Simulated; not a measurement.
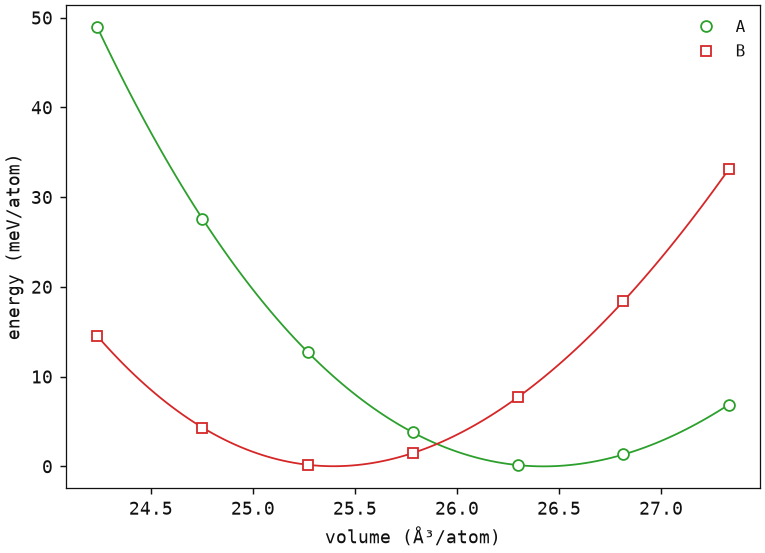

The figure compares two calculations of the energy against volume, each curve from its own zero. The first is for ZrSe₂, space group P-3m1 (No. 164).

The cell holds 3 atoms.

How it was computed, with an electronic-structure code: plane-wave DFT, no spin polarisation; energies at scaled volumes of the given cell, shape and fractions fixed, counted from the fit's minimum, third-order Birch-Murnaghan fit. Level: PBE.

- k mesh: 8×8×5
- occupations: Fermi–Dirac
- smearing width: 0.05 eV
- potentials: built-in PAW
- wave cutoff: 420 eV
- density cutoff: 1680 eV

In the second, the level changes from PBE to PBEsol.

### Which of A and B is the second calculation, and what did the change do?

B. The equilibrium volume falls from 26.42 to 25.39 Å³/atom (−3.9 %) and the bulk modulus rises from 74.9 to 81.4 GPa (+8.7 %).

For both, limits of the calculation: the atomic fractions, and in a volume scan the shape, are frozen while scaling, which makes layered, chain and framework solids too stiff.

V0 and the bulk modulus come from third-order Birch–Murnaghan fits.

Time and hardware: 16 timed runs behind this (inputs of 3 atoms) needed 2.8 to 41 s of wall time each (median 4.7 s), on one thread of Intel Xeon at 2.3 GHz. For example: PBE single point (7 runs), 2.8 to 4.1 s each; PBEsol equation of state, 41 s. The times give a sense of scale, and aren't a controlled comparison. The hosts were shared, and the program was a development build.
